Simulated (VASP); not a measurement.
**A series of single points on NaF**

System: NaF (Fm-3m, 2 atoms in the cell).
Method: Kohn-Sham DFT of a periodic cell, PBE, VASP PAW PBE potentials, recommended, no spin polarisation (VASP 6.6.1).

The 7 runs differ only in the geometry, by an even scaling of the cell at fixed fractional positions. The structure derives from an entry of the Crystallography Open Database.

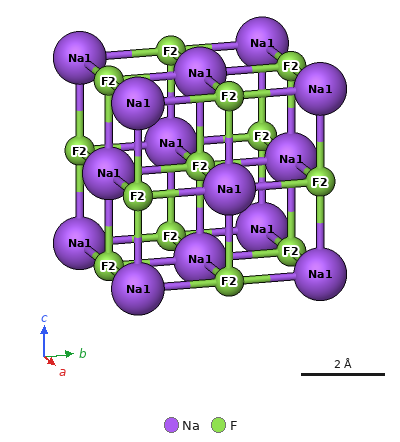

Figure 1. The structure of run 4 (ball-and-stick view of the cell 4 times as large as that of the calculation, set on its symmetry axes, seen slightly off an axis; atoms are numbered from 1 in the order of the input).

## INCAR of run 4
```
PREC = Accurate
ENCUT = 520
EDIFF = 1E-7
ISMEAR = -1
SIGMA = 0.05
LREAL = F
LASPH = T
NELM = 100
ALGO = Normal
ISIF = 2
LWAVE = F
LCHARG = T
GGA = PE
LELF = T
LVHAR = T
NBANDS = 14
```

## KPOINTS of run 4
```
Automatic mesh
0
Gamma
  10 10 10
```

## POSCAR of run 4
```
NaF
1.0
    0.0000000000      2.3200000000      2.3200000000
    2.3200000000      0.0000000000      2.3200000000
    2.3200000000      2.3200000000      0.0000000000
Na F
1 1
Direct
    0.0000000000      0.0000000000      0.0000000000
    0.5000000000      0.5000000000      0.5000000000
```

Command:
```bash
cat potpaw_PBE.64/Na_pv/POTCAR potpaw_PBE.64/F/POTCAR > POTCAR
mpirun -np 1 vasp_std > vasp.out
```

Run 2 has the same physical settings and fractional positions; its lattice vectors (Å) are:
```
   0.000000    2.288645    2.288645
   2.288645    0.000000    2.288645
   2.288645    2.288645    0.000000
```

## Results, with one run withheld

| run | volume per atom (Å³) | free energy per atom, from the lowest run given (meV) | pressure (GPa) | gap on the mesh (eV) |
| --- | --- | --- | --- | --- |
| 1 | 11.738 | 21.49 | 5.65 | 6.62 |
| 2 | 11.988 | ? | ? | ? |
| 3 | 12.237 | 7.42 | 2.95 | 6.39 |
| 4 | 12.487 | 3.33 | 1.81 | 6.28 |
| 5 | 12.737 | 0.89 | 0.79 | 6.17 |
| 6 | 12.987 | 0.00 | −0.13 | 6.07 |
| 7 | 13.236 | 0.48 | −0.96 | 5.98 |

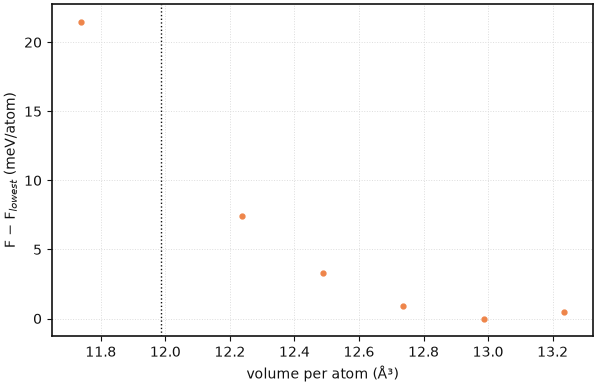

Figure 2. Free energy per atom of the runs given; the dotted line marks run 2.

Estimate the energy of run 2 from the others.

A cubic polynomial in V^(−2/3) (the Birch–Murnaghan form), fitted to the 6 runs given, misses them by at most 0.02 meV per atom. With x = V^(−2/3) − 0.18513 Å⁻², it reads F = 2.507 + 1134.5 x + 1.286e+05 x² + 1.636e+05 x³ (meV per atom). At run 2 it gives 13.40 meV per atom, and the run itself gives 13.42. The slope of the fit gives a pressure −dF/dV of 4.49 GPa there, and the run prints 4.21 GPa. The two needn't agree exactly: the fit is approximate, and the printed stress carries an error of its own. The fit has its minimum at 13.021 Å³ per atom, where V d²F/dV² gives 45.1 GPa: the bulk modulus at this level, since symmetry fixes the shape and the positions. The gap on the mesh goes, without turning, from 6.62 eV in run 1 to 5.98 eV in run 7; run 2 has 6.50 eV. These are gaps of this functional on this mesh, which can miss the band edges; they aren't the measured gap.

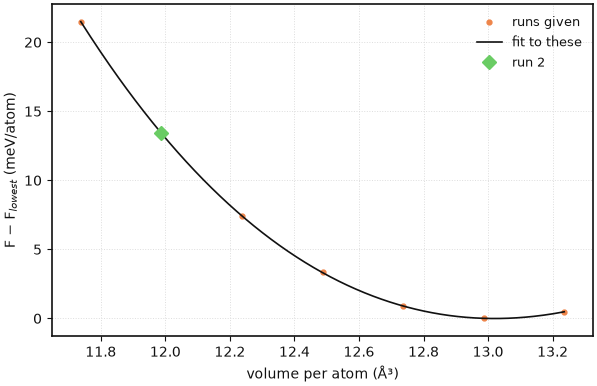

Figure 3. The fit and the withheld run.

## OSZICAR and lines of OUTCAR (run 2)
```
N       E                     dE             d eps       ncg     rms          rms(c)
DAV:   1     0.108481303568E+03    0.10848E+03   -0.76961E+03  1342   0.120E+03
DAV:   2    -0.407179658893E+01   -0.11255E+03   -0.10454E+03  1508   0.349E+02
DAV:   3    -0.939474724960E+01   -0.53230E+01   -0.53143E+01  1610   0.684E+01
DAV:   4    -0.943339813381E+01   -0.38651E-01   -0.38649E-01  1502   0.638E+00
DAV:   5    -0.943378939156E+01   -0.39126E-03   -0.39126E-03  1622   0.636E-01    0.543E+00
DAV:   6    -0.854986660250E+01    0.88392E+00   -0.30201E+00  1586   0.151E+01    0.179E+00
DAV:   7    -0.854069888213E+01    0.91677E-02   -0.28957E-02  1370   0.204E+00    0.105E+00
DAV:   8    -0.854209493630E+01   -0.13961E-02   -0.27120E-02  1406   0.318E+00    0.144E-01
DAV:   9    -0.854267953600E+01   -0.58460E-03   -0.37603E-03  1680   0.581E-01    0.109E-01
DAV:  10    -0.854261675439E+01    0.62782E-04   -0.63966E-04  1412   0.313E-01    0.158E-02
DAV:  11    -0.854261463864E+01    0.21158E-05   -0.21570E-05  1556   0.578E-02    0.202E-03
DAV:  12    -0.854261490565E+01   -0.26701E-06   -0.10803E-06  1436   0.108E-02    0.184E-03
DAV:  13    -0.854261478426E+01    0.12138E-06   -0.26858E-07  1442   0.450E-03    0.666E-04
DAV:  14    -0.854261473695E+01    0.47315E-07   -0.31025E-08   934   0.222E-03
   1 F= -.85426147E+01 E0= -.85426147E+01  d E =-.443725E-10
[... from OUTCAR:]
  free energy    TOTEN  =        -8.54261474 eV
  energy without entropy =       -8.54261474  energy(sigma->0) =       -8.54261474
 E-fermi :  -0.8440     XC(G=0):  -9.3325     alpha+bet : -9.9676
  free  energy   TOTEN  =        -8.5426147369 eV
  energy  without entropy=       -8.5426147369  energy(sigma->0) =       -8.54261474
```

Wall-clock times with 2 atoms in the input: PBE single point, 7.5 s; PBE equation of state (6 runs), 11 to 19 s each. They ran on one MPI rank of Intel Xeon Platinum 8488C (Sapphire Rapids). Each time covers all that its run computed. The hosts were shared, so the times are rough.
